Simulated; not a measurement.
## Geometry relaxation of ZnInGaO4 (part 2 of 2)

The same run, continued: ZnInGaO4 (R3m, 7 atoms in the cell); DFT, PBE, plane waves, PAW, no spin polarisation; cutoff 420 eV, 12×12×12 k-mesh, Gaussian smearing of 0.02 eV. The structure derives from a Materials Project entry. Some settings of this run were made unusual or wrong on purpose.

Geometry of the input (Å; fractional positions):
```
1.7107  0.9877  8.8775
-1.7107  0.9877  8.8775
0.0000  -1.9754  8.8775
Zn 0.2188  0.2188  0.2188
In 0.0032  0.0032  0.0032
Ga 0.7870  0.7870  0.7870
O  0.2955  0.2955  0.2955
O  0.7112  0.7112  0.7112
O  0.1211  0.1211  0.1211
O  0.8633  0.8633  0.8633
```

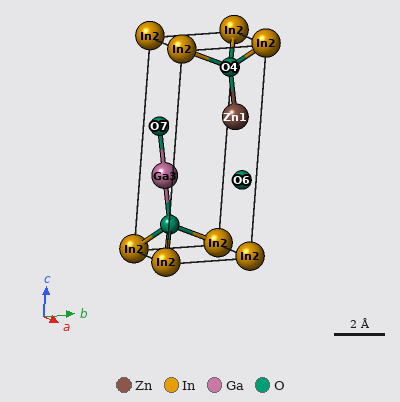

Fig. 1: The geometry at step 2 of the log (ball-and-stick view of the reduced cell, seen slightly off an axis; atoms are numbered from 1 in the order of the input).

Log, continued:
```
relax step   3: F+E_penalty+E_count = -14970.94995338 eV  Δ(F+E_penalty+E_count) = -9.901e-5 eV  max|allowed force component| = 9.035e-3 eV/Å  Δτ_max = 0.0024 Å  P = -7.884 GPa  Ω = 89.998 Å³  energy of the carried Pulay correction = +6.009e-16 eV  fix = [volume]  reactions: volume -7.884 GPa  (15 SCF iters, accepted)
Initial wavefunctions: pseudopotential atomic-orbital guess (no wavefunctions were taken with the density)
iter 1 solved again at ethr=6.60e-8 eV; its pass at ethr=3.10e-3 eV (dr2=4.09e-5 eV) is discarded
SCF iter   1: F=—  HF=-14970.949945 eV  |F-HF|=—  |Δ(HF+E_count)|=         —  Δρ=3.98e-6  dr2=2.94e-9  ethr=6.60e-8  ⟨swp⟩=3.0  Hψ=48277  notcnv=0
eigensolver tolerance schedule: the retry pair's looser diagonalisation over-reported the residual by 13905.06 of it (diagonalisation noise at 0.42 of the residual, at the tolerance the schedule requests for it); recorded, not acted on — ethr = c·dr2/N_el stays at c = 1.0e-1
preconditioner: auto → Resta (q_TF=auto, 2.564 Å⁻¹)  ε∞=5.2  [insulator: Δε(μ)=0.892 eV  Ē_g=14.993 eV  σ=0.020 eV  W_gap=1.00  n_scr=30 (ndim 8)  ℏωp=30.8 eV  f_vac=0.059  D(μ)=0.00/eV (n_scr^D=0)  ε∞_Penn≈5.2]
SCF iter   2: F=—  HF=-14970.949955 eV  |F-HF|=—  |Δ(HF+E_count)|=   1.05e-5  Δρ=2.01e-6  dr2=9.36e-10  ethr=4.75e-12  ⟨swp⟩=3.0  Hψ=16535  notcnv=0
SCF iter   3: F=—  HF=-14970.949955 eV  |F-HF|=—  |Δ(HF+E_count)|=  9.75e-10  Δρ=1.16e-6  dr2=2.09e-10  ethr=1.51e-12  ⟨swp⟩=2.0  Hψ=12281  notcnv=0
SCF iter   4: F=—  HF=-14970.949955 eV  |F-HF|=—  |Δ(HF+E_count)|=  6.09e-10  Δρ=4.42e-7  dr2=4.51e-11  ethr=3.36e-13 (applied; sched 1.00e-12)  ⟨swp⟩=2.0  Hψ=10168  notcnv=0
SCF iter   5: F=—  HF=-14970.949955 eV  |F-HF|=—  |Δ(HF+E_count)|=  1.04e-10  Δρ=6.83e-8  dr2=2.51e-12  ethr=7.27e-14 (applied; sched 1.00e-12)  ⟨swp⟩=2.0  Hψ=13041  notcnv=0
SCF iter   6: F=—  HF=-14970.949955 eV  |F-HF|=—  |Δ(HF+E_count)|=    0.00e0  Δρ=2.79e-8  dr2=6.36e-13  ethr=4.05e-15 (applied; sched 1.00e-12)  ⟨swp⟩=2.0  Hψ=12285  notcnv=0
SCF iter   7: F=—  HF=-14970.949955 eV  |F-HF|=—  |Δ(HF+E_count)|=  3.64e-12  Δρ=1.09e-8  dr2=8.60e-14  ethr=1.03e-15 (applied; sched 1.00e-12)  ⟨swp⟩=2.0  Hψ=10134  notcnv=0
SCF iter   8: F=—  HF=-14970.949955 eV  |F-HF|=—  |Δ(HF+E_count)|=  3.64e-12  Δρ=5.00e-9  dr2=2.12e-14  ethr=1.39e-16 (applied; sched 1.00e-12)  ⟨swp⟩=2.0  Hψ=10261  notcnv=0
SCF iter   9: F=-14970.949955 eV  HF=-14970.949955 eV  |F-HF|=0.00e0  |Δ(HF+E_count)|=  1.82e-12  Δρ=2.26e-9  dr2=3.60e-15  ethr=1.00e-12  ⟨swp⟩=3.0  Hψ=19129  notcnv=0
SCF 4 converged in 9 iterations: F = -14970.949955 eV  dr2 = 3.60e-15
relax step   4: F+E_penalty+E_count = -14970.94995527 eV  Δ(F+E_penalty+E_count) = -1.895e-6 eV  max|allowed force component| = 9.004e-3 eV/Å  Δτ_max = 0.0000 Å  P = -7.884 GPa  Ω = 89.998 Å³  fix = [volume]  reactions: volume -7.884 GPa  stress off target by 8.49e-3 GPa on what of the cell is left free  SCF on the basis re-selected at this cell (its energy is not comparable with the rows above)  (9 SCF iters)
```

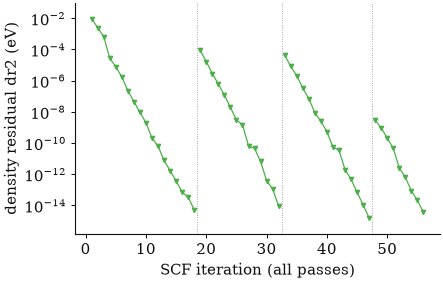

Fig. 2: Convergence of the self-consistent field: density residual dr2 against the SCF iteration. The dotted lines part the SCF passes of the relaxation: geometry steps, rejected trials and re-solves on a re-selected basis. The passes take 18, 14, 15 and 9 iterations.

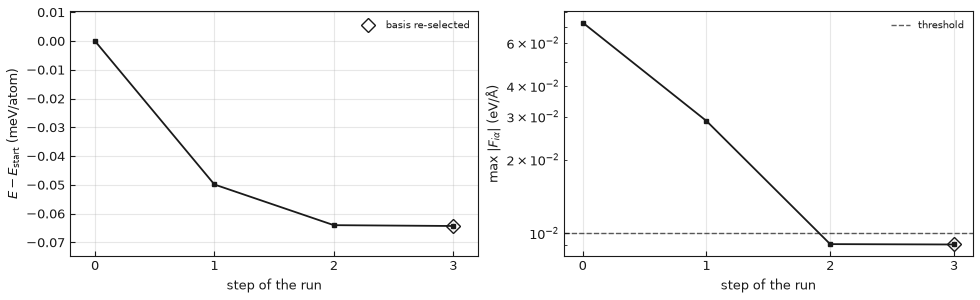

Fig. 3: Progress of the relaxation, step by step (the first geometry is step 0 here and step 1 in the log). The atom that moves furthest relative to the cell is O7 (0.006 Å). By element the largest moves are O 0.006 Å, In 0.004 Å, Ga 0.002 Å, Zn 0.001 Å. Among the contacts that change: Zn1–O4 2.042 → 2.049 Å. The space group stays R3m (No. 160). After 2 geometry steps the energy has fallen by 0.1 meV per atom. Largest force component: 0.073 eV/Å at the start, 0.009 eV/Å at the end. The pressure goes from −7.93 to −7.88 GPa. A last SCF at the same geometry on a re-selected plane-wave basis shifts the energy by next to nothing (0.0 meV per atom). (Atoms are counted from 1 in the order of the input.)

```
basis re-selected at this cell: Δ(F+E_penalty+E_count) = -1.895e-6 eV, ΔP = -0.000 GPa vs the last step (what re-selecting the basis moved, of the pressure what is left beyond the Pulay correction that the steps carried, after the strain that the cell walked since its last selection, with what the two solves' SCF thresholds leave and, on support functions, any second-order correction that the steps lacked; it is no measure of the basis error at this ecutwfc). This SCF's stress stands 8.49e-3 GPa from its target on what of the cell is left free (relax.cell.stress_tol is 1.00e-1 GPa) and its largest allowed force component is 9.00e-3 eV/Å (relax.f_tol is 1.00e-2 eV/Å): within both
SCF converged after 9 iterations
Free energy (F): -14970.949955 eV
Harris-Foulkes:  -14970.949955 eV  (|F-HF|=0.00e0)
Internal energy: -14970.949955 eV  (E = F + TS)
E sigma→0 (E₀):  -14970.949955 eV
Fermi energy:    7.406326 eV
--- Per-component energies (eV) ---
  E_band       = -53.247313
  E_kinetic    = 1184.160348
  E_local      = -6072.368795  (includes V_loc(G=0)·N_el)
  E_nonlocal   = 1615.370034
  E_hartree    = 2541.887584
  E_xc         = -709.245956
  E_vxc        = -576.970322  (∫ρ·V_xc dr)
  E_paw        = -8623.635163  (= ΣΔE_a)
  E_vpaw       = -1287.222948  (= ΣTr[D̂ρ^β])
  E_aug_tail   = 0.009201  (compensation charges beyond the density's cutoff)
  E_ewald      = -4907.127209
  E_smearing   = -0.000000  (= −TS)
  E_closure    = 0.000000  (closes the sum)
  Σ components = -14970.949955   (vs F -14970.949955, Δ=0.00e0)
--- Forces (eV/Å), atoms counted from 1 ---
  atom   1  Zn     0.00000000     0.00000000    -0.00900386
  atom   2  In    -0.00000000     0.00000000    -0.00396752
  atom   3  Ga    -0.00000000    -0.00000000     0.00667437
  atom   4  O      0.00000000    -0.00000000     0.00690914
  atom   5  O     -0.00000000    -0.00000000     0.00243584
  atom   6  O     -0.00000000     0.00000000    -0.00125210
  atom   7  O      0.00000000     0.00000000    -0.00179635
  max |Σ_I F_I| component: 4.80e-7 eV/Å
--- Stress (GPa, compression-positive) ---
       -7.887936       0.000000      -0.000000
        0.000000      -7.887936      -0.000000
       -0.000000      -0.000000      -7.875206
  P = ⅓ Tr σ = -7.8837 GPa (-78.837 kbar)
--- Band table (eV; the first three rows and the last of 189) ---
  k-point 0: bands = ["-11.0104", "-10.1930", "-9.6844", "-9.3077", "-6.3538", "-6.3538", "-6.0277", "-6.0277", "-5.7029", "-5.6198", "-5.6198", "-5.4441", "-5.3630", "-5.3630", "2.1883", "2.2173", "2.2173", "2.4518", "3.0329", "3.0329", "3.6748", "4.7670", "4.7670", "4.8441", "5.8741", "5.8741", "6.3428", "6.3428", "6.5868", "6.9596", "6.9596", "7.8520", "10.9546", "11.5852", "12.7030", "16.8618", "16.8618", "17.0994"]
  k-point 1: bands = ["-10.9734", "-10.1613", "-9.6702", "-9.3359", "-6.3427", "-6.3423", "-6.0327", "-6.0284", "-5.7271", "-5.6023", "-5.5598", "-5.4334", "-5.3647", "-5.3484", "2.1456", "2.2141", "2.2397", "2.4918", "2.9930", "3.0308", "3.4943", "4.6315", "4.6833", "4.9164", "5.6658", "5.7897", "6.2119", "6.3597", "6.5016", "6.7937", "6.9121", "8.4016", "11.0628", "11.7314", "12.9440", "16.4764", "17.0254", "17.0322"]
  k-point 2: bands = ["-10.8705", "-10.0755", "-9.6339", "-9.4055", "-6.3106", "-6.3068", "-6.0461", "-6.0304", "-5.7382", "-5.5581", "-5.4977", "-5.4242", "-5.3647", "-5.2448", "1.9806", "2.2067", "2.3012", "2.5774", "2.8488", "3.0269", "3.2059", "4.3360", "4.4663", "4.7839", "5.3679", "5.5778", "5.9434", "6.3052", "6.3773", "6.7056", "6.7875", "9.3751", "11.3476", "12.0916", "13.5439", "15.7937", "16.5755", "17.5012"]
  k-point 188: bands = ["-10.9946", "-10.2455", "-9.6616", "-9.2870", "-6.3539", "-6.3539", "-6.0278", "-6.0278", "-5.7374", "-5.6199", "-5.6199", "-5.4173", "-5.3630", "-5.3630", "2.0066", "2.2174", "2.2174", "2.7031", "3.0339", "3.0339", "3.6030", "4.7553", "4.7553", "5.3780", "5.5348", "5.9080", "5.9080", "6.3195", "6.3195", "6.9585", "6.9585", "9.2585", "9.6144", "11.8668", "12.9568", "16.8597", "16.8712", "16.8712"]
--- Relaxed structure (3 steps of the walk, 3 accepted, 1 SCFs on fresh bases) ---
  F+E_penalty+E_count = -14970.94995527 eV   max|allowed force component| = 9.004e-3 eV/Å   (the final SCF, on the basis selected at the relaxed cell)
  cell:  # Å, volume = 89.9980 Å³
    - [1.710400689154266, 0.9875002982886644, 8.880690265333023]
    - [-1.710400689154266, 0.9875002982886644, 8.880690265333023]
    - [7.913425422748818e-34, -1.9750005966273458, 8.88069026532746]
  atoms:
    - { symbol: Zn, position: [0.218762818629416, 0.218762818629416, 0.21876281862941596] }
    - { symbol: In, position: [0.0033394586176593477, 0.0033394586176593477, 0.0033394586176593477] }
    - { symbol: Ga, position: [0.7869145655329811, 0.7869145655329811, 0.786914565532981] }
    - { symbol: O, position: [0.295656139924239, 0.295656139924239, 0.29565613992423895] }
    - { symbol: O, position: [0.7111816018843257, 0.7111816018843257, 0.7111816018843256] }
    - { symbol: O, position: [0.12106703509839857, 0.12106703509839857, 0.12106703509839856] }
    - { symbol: O, position: [0.863079380312981, 0.863079380312981, 0.8630793803129809] }
```

Trajectory as extended XYZ (Å, eV, eV/Å), 4 frames, from step=1 to step=4:
```
7
Lattice="1.7107 0.9877 8.8775 -1.7107 0.9877 8.8775 0.0000 -1.9754 8.8775" Properties=species:S:1:pos:R:3:forces:R:3 step=1 energy=-14970.94951 pressure_GPa=-7.93
Zn    0.0000    0.0000    5.8272    0.0000   0.0000  -0.0282
In    0.0000    0.0000    0.0854    0.0000   0.0000   0.0175
Ga    0.0000    0.0000   20.9591    0.0000   0.0000   0.0127
O     0.0000    0.0000    7.8688    0.0000   0.0000   0.0727
O     0.0000    0.0000   18.9410    0.0000   0.0000  -0.0291
O     0.0000    0.0000    3.2240    0.0000   0.0000   0.0175
O     0.0000    0.0000   22.9920    0.0000   0.0000  -0.0630
7
Lattice="1.7107 0.9877 8.8778 -1.7107 0.9877 8.8778 0.0000 -1.9753 8.8778" Properties=species:S:1:pos:R:3:forces:R:3 step=2 energy=-14970.94985 pressure_GPa=-7.90
Zn    0.0000    0.0000    5.8279    0.0000   0.0000  -0.0263
In    0.0000    0.0000    0.0877    0.0000   0.0000  -0.0057
Ga    0.0000    0.0000   20.9577    0.0000   0.0000   0.0240
O     0.0000    0.0000    7.8730    0.0000   0.0000   0.0288
O     0.0000    0.0000   18.9396    0.0000   0.0000   0.0114
O     0.0000    0.0000    3.2250    0.0000   0.0000  -0.0075
O     0.0000    0.0000   22.9890    0.0000   0.0000  -0.0247
7
Lattice="1.7104 0.9875 8.8807 -1.7104 0.9875 8.8807 0.0000 -1.9750 8.8807" Properties=species:S:1:pos:R:3:forces:R:3 step=3 energy=-14970.94995 pressure_GPa=-7.88
Zn    0.0000    0.0000    5.8283    0.0000   0.0000  -0.0090
In    0.0000    0.0000    0.0890    0.0000   0.0000  -0.0040
Ga    0.0000    0.0000   20.9650    0.0000   0.0000   0.0067
O     0.0000    0.0000    7.8769    0.0000   0.0000   0.0069
O     0.0000    0.0000   18.9474    0.0000   0.0000   0.0024
O     0.0000    0.0000    3.2255    0.0000   0.0000  -0.0012
O     0.0000    0.0000   22.9942    0.0000   0.0000  -0.0018
7
Lattice="1.7104 0.9875 8.8807 -1.7104 0.9875 8.8807 0.0000 -1.9750 8.8807" Properties=species:S:1:pos:R:3:forces:R:3 step=4 energy=-14970.94996 pressure_GPa=-7.88
Zn    0.0000    0.0000    5.8283    0.0000   0.0000  -0.0090
In    0.0000    0.0000    0.0890    0.0000   0.0000  -0.0040
Ga    0.0000    0.0000   20.9650    0.0000   0.0000   0.0067
O     0.0000    0.0000    7.8769    0.0000   0.0000   0.0069
O     0.0000    0.0000   18.9474    0.0000   0.0000   0.0024
O     0.0000    0.0000    3.2255    0.0000   0.0000  -0.0013
O     0.0000    0.0000   22.9942    0.0000   0.0000  -0.0018
```

What the run reported:

```csv
quantity,value
outcome,converged
space group (tolerance 0.01 Å),R3m (160)
electrons treated,62
free energy,−14970.9500 eV
Fermi energy,7.406 eV
gap on the k-point mesh,0.89 eV
pressure,−7.88 GPa
final volume,90.00 Å³
largest force (length of the vector) at the end,0.009 eV/Å
final cell,"a = 9.098 Å, b = 9.098 Å, c = 9.098 Å, α = 21.67°, β = 21.67°, γ = 21.67°"
wall time,3.5 min (CPU time 6.8 min)
peak memory,0.8 GiB
```

Remarks:

A setting was made wrong on purpose: an extremely tight threshold (`scf.convergence.dr2_threshold`). The threshold was met all the same, at the cost of more iterations.

Hardware used: 2 threads of Intel Xeon at 2.7 GHz. The host was shared, and the program was a development build.
